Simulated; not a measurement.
**Geometry relaxation of Ta2N (part 2 of 2)**

The same run, continued: Ta2N (P-3m1, 3 atoms in the cell); DFT PBE, scalar-relativistic, plane waves, PAW, no spin polarisation; cutoff 420 eV, 18×18×10 k-mesh, Gaussian smearing of 0.1 eV. The structure derives from a Materials Project entry. It belongs to a series of runs on one base structure; here: structure listed in a database for this formula (P-3m1, No. 164).

Geometry of the input (Å; fractional positions):
```
3.1129  0.0000  0.0000
-1.5564  2.6958  0.0000
0.0000  0.0000  4.8698
Ta 0.6667  0.3333  0.7453
Ta 0.3333  0.6667  0.2547
N  0.0000  0.0000  0.0000
```

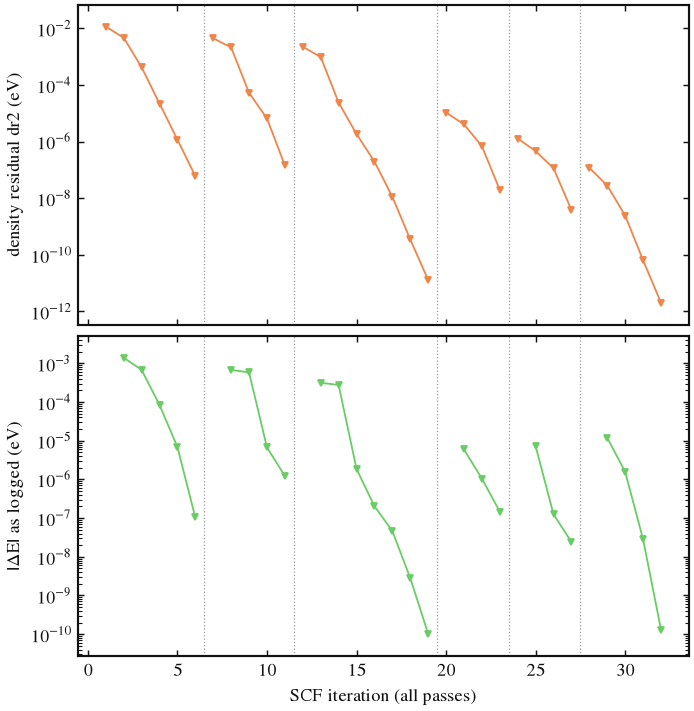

Figure 1. Convergence of the self-consistent field: density residual dr2 and size of the energy change against the SCF iteration. The dotted lines part the SCF passes of the relaxation: geometry steps, rejected trials and re-solves on a re-selected basis. The 6 passes take 4 to 8 iterations each, 32 in all.

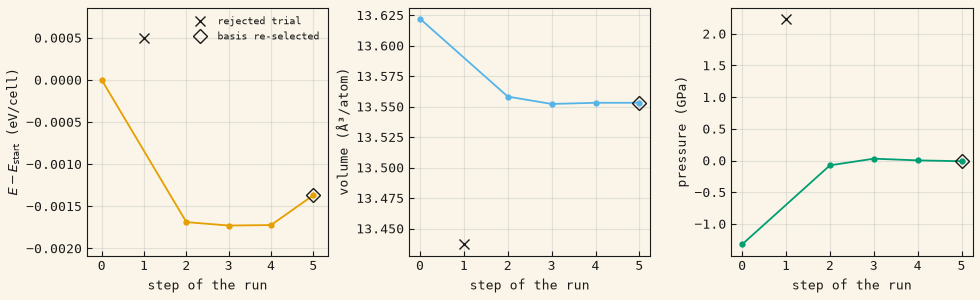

Figure 2. Progress of the relaxation, step by step (the first geometry is step 0 here and step 1 in the log). Over 4 geometry steps the energy falls by 1.7 meV per cell of the calculation. The largest force component goes from 0.034 to 0.0019 eV/Å. Pressure: −1.32 GPa at the start and −0.01 GPa at the end. The line search rejected the trial step at point 1 (counted from 0) and went back. The atoms keep their places relative to the cell (all moves are under 0.005 Å). A last SCF at the same geometry on a re-selected plane-wave basis shifts the energy by +0.4 meV per cell of the calculation.

```
basis re-selected at this cell: Δ(F+E_penalty+E_count) = +3.552e-4 eV, ΔP = -0.014 GPa vs the last step (what re-selecting the basis moved, of the pressure what is left beyond the Pulay correction that the steps carried, after the strain that the cell walked since its last selection, with what the two solves' SCF thresholds leave and, on support functions, any second-order correction that the steps lacked; it is no measure of the basis error at this ecutwfc). This SCF's stress stands 2.03e-2 GPa from its target on what of the cell is left free (relax.cell.stress_tol is 5.00e-2 GPa) and its largest allowed force component is 1.93e-3 eV/Å (relax.f_tol is 1.00e-2 eV/Å): within both
SCF converged after 5 iterations
Free energy (F): -20250.917203 eV
Harris-Foulkes:  -20250.917203 eV  (|F-HF|=7.28e-12)
Internal energy: -20250.910696 eV  (E = F + TS)
E sigma→0 (E₀):  -20250.913950 eV
Entropy (-TS):   -0.006507 eV (-2.169 meV/atom)
Fermi energy:    19.697695 eV
--- Per-component energies (eV) ---
  E_band       = -177.081078
  E_kinetic    = 864.432156
  E_local      = -1242.083284  (includes V_loc(G=0)·N_el)
  E_nonlocal   = 73.539560
  E_hartree    = 429.238217
  E_xc         = -498.158623
  E_vxc        = -486.075399  (∫ρ·V_xc dr)
  E_paw        = -16920.600728  (= ΣΔE_a)
  E_vpaw       = -245.370947  (= ΣTr[D̂ρ^β])
  E_aug_tail   = 0.000391  (compensation charges beyond the density's cutoff)
  E_ewald      = -2957.278386
  E_smearing   = -0.006507  (= −TS)
  E_closure    = 0.000000  (closes the sum)
  Σ components = -20250.917203   (vs F -20250.917203, Δ=0.00e0)
--- Forces (eV/Å), atoms counted from 1 ---
  atom   1  Ta    -0.00000000    -0.00000000     0.00192984
  atom   2  Ta    -0.00000000     0.00000000    -0.00192984
  atom   3  N      0.00000000    -0.00000000     0.00000000
  max |Σ_I F_I| component: 3.70e-17 eV/Å
--- Stress (GPa, compression-positive) ---
       -0.020288       0.000000       0.000000
        0.000000      -0.020288       0.000000
        0.000000       0.000000       0.009578
  P = ⅓ Tr σ = -0.0103 GPa (-0.103 kbar)
--- Band table (eV; the first three rows and the last of 330) ---
  k-point 0: bands = ["-48.8935", "-48.8167", "-15.9397", "-15.2037", "-15.2037", "-15.0809", "-15.0809", "-14.9754", "2.2635", "11.2828", "13.6825", "13.6825", "14.7133", "18.9946", "19.4734", "19.4734", "19.9507", "20.0343", "20.0343", "20.8527"]
  k-point 1: bands = ["-48.8917", "-48.8186", "-15.9179", "-15.2009", "-15.2009", "-15.0838", "-15.0838", "-15.0008", "2.2841", "11.2135", "13.6645", "13.6645", "14.8453", "18.7690", "19.3587", "19.3587", "20.1036", "20.1036", "20.1907", "21.0642"]
  k-point 2: bands = ["-48.8863", "-48.8241", "-15.8541", "-15.1925", "-15.1925", "-15.0922", "-15.0922", "-15.0738", "2.3389", "11.0439", "13.6189", "13.6189", "15.2047", "18.3597", "19.0943", "19.0943", "20.4166", "20.4166", "20.6208", "21.4871"]
  k-point 329: bands = ["-48.8132", "-48.8132", "-15.7329", "-15.7329", "-15.6140", "-15.5668", "-15.1403", "-15.1403", "3.1972", "12.0356", "12.0356", "13.3091", "17.2183", "17.7751", "17.7751", "20.3372", "20.5042", "20.5042", "23.7040", "23.7040"]
--- Relaxed structure (5 steps of the walk, 4 accepted, 1 SCFs on fresh bases) ---
  F+E_penalty+E_count = -20250.91720312 eV   max|allowed force component| = 1.930e-3 eV/Å   (the final SCF, on the basis selected at the relaxed cell)
  cell:  # Å, volume = 40.6596 Å³
    - [3.1011263897994246, 0.0, 0.0]
    - [-1.5505631948997123, 2.6856542339126253, -1.9293864114003742e-32]
    - [0.0, -3.4853272881543775e-32, 4.881949499761364]
  atoms:
    - { symbol: Ta, position: [0.6666666666666666, 0.3333333333333333, 0.7449004294324503] }
    - { symbol: Ta, position: [0.3333333333333333, 0.6666666666666666, 0.25509957056754984] }
    - { symbol: N, position: [-6.481118708943272e-35, 9.922418914247586e-37, -7.421201722229429e-21] }
```

**Trajectory as extended XYZ (Å, eV, eV/Å), 6 frames, from step=1 to step=6**
```
3
Lattice="3.1129 0.0000 0.0000 -1.5564 2.6958 0.0000 0.0000 0.0000 4.8698" Properties=species:S:1:pos:R:3:forces:R:3 step=1 energy=-20250.91583 pressure_GPa=-1.32
Ta    1.5564    0.8986    3.6294    0.0000   0.0000   0.0338
Ta    0.0000    1.7972    1.2404    0.0000   0.0000  -0.0338
N     0.0000    0.0000    0.0000    0.0000   0.0000   0.0000
3
Lattice="3.0898 0.0000 0.0000 -1.5449 2.6758 0.0000 0.0000 0.0000 4.8757" Properties=species:S:1:pos:R:3:forces:R:3 step=2 energy=-20250.91533 pressure_GPa=2.24 accepted=F
Ta    1.5449    0.8919    3.6262    0.0000   0.0000   0.0795
Ta    0.0000    1.7839    1.2495    0.0000   0.0000  -0.0795
N     0.0000    0.0000    0.0000    0.0000   0.0000   0.0000
3
Lattice="3.1016 0.0000 0.0000 -1.5508 2.6861 0.0000 0.0000 0.0000 4.8822" Properties=species:S:1:pos:R:3:forces:R:3 step=3 energy=-20250.91752 pressure_GPa=-0.07
Ta    1.5508    0.8954    3.6374    0.0000   0.0000  -0.0103
Ta    0.0000    1.7907    1.2448    0.0000   0.0000   0.0103
N     0.0000    0.0000    0.0000    0.0000   0.0000   0.0000
3
Lattice="3.1012 0.0000 0.0000 -1.5506 2.6858 0.0000 0.0000 0.0000 4.8813" Properties=species:S:1:pos:R:3:forces:R:3 step=4 energy=-20250.91756 pressure_GPa=0.03
Ta    1.5506    0.8952    3.6362    0.0000   0.0000  -0.0006
Ta    0.0000    1.7905    1.2451    0.0000   0.0000   0.0006
N     0.0000    0.0000    0.0000    0.0000   0.0000   0.0000
3
Lattice="3.1011 0.0000 0.0000 -1.5506 2.6857 0.0000 0.0000 0.0000 4.8819" Properties=species:S:1:pos:R:3:forces:R:3 step=5 energy=-20250.91756 pressure_GPa=0.00
Ta    1.5506    0.8952    3.6366    0.0000   0.0000   0.0018
Ta    0.0000    1.7904    1.2454    0.0000   0.0000  -0.0018
N     0.0000    0.0000    0.0000    0.0000   0.0000   0.0000
3
Lattice="3.1011 0.0000 0.0000 -1.5506 2.6857 0.0000 0.0000 0.0000 4.8819" Properties=species:S:1:pos:R:3:forces:R:3 step=6 energy=-20250.91720 pressure_GPa=-0.01
Ta    1.5506    0.8952    3.6366    0.0000   0.0000   0.0019
Ta    0.0000    1.7904    1.2454    0.0000   0.0000  -0.0019
N     0.0000    0.0000    0.0000    0.0000   0.0000   0.0000
```

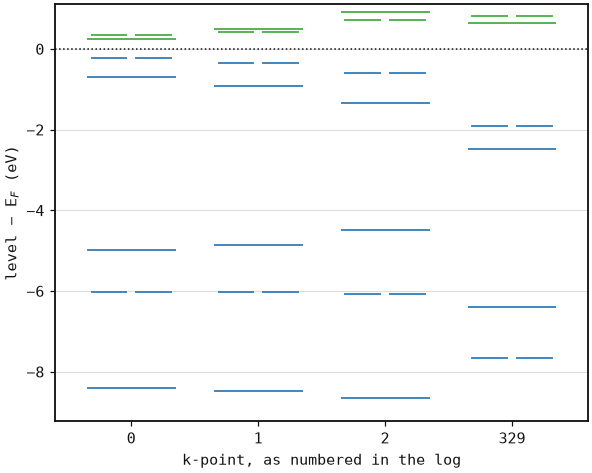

Figure 3. Kohn–Sham levels near the Fermi level (dotted) at the few k-points that the log prints; levels within 0.02 eV of each other stand side by side. The system is metallic on the full mesh.

**Key numbers**

```tsv
quantity	value
outcome	converged
space group (tolerance 0.01 Å)	P-3m1 (164)
electrons treated	31
free energy	−20250.9172 eV
Fermi energy	19.698 eV
gap on the k-point mesh	none (metallic)
pressure	−0.01 GPa
final volume	40.66 Å³
largest force (length of the vector) at the end	0.002 eV/Å
final cell	a = 3.101 Å, b = 3.101 Å, c = 4.882 Å, α = 90.00°, β = 90.00°, γ = 120.00°
wall time	42 s
peak memory	0.58 GiB
```

**Remarks**

Spin–orbit coupling is left out, which matters for Ta. The cell holds an odd number of electrons but the run has no spin polarisation.

Hardware: one thread of Intel Xeon 6975P-C (Granite Rapids). The host was shared with other jobs. The program was a development build.
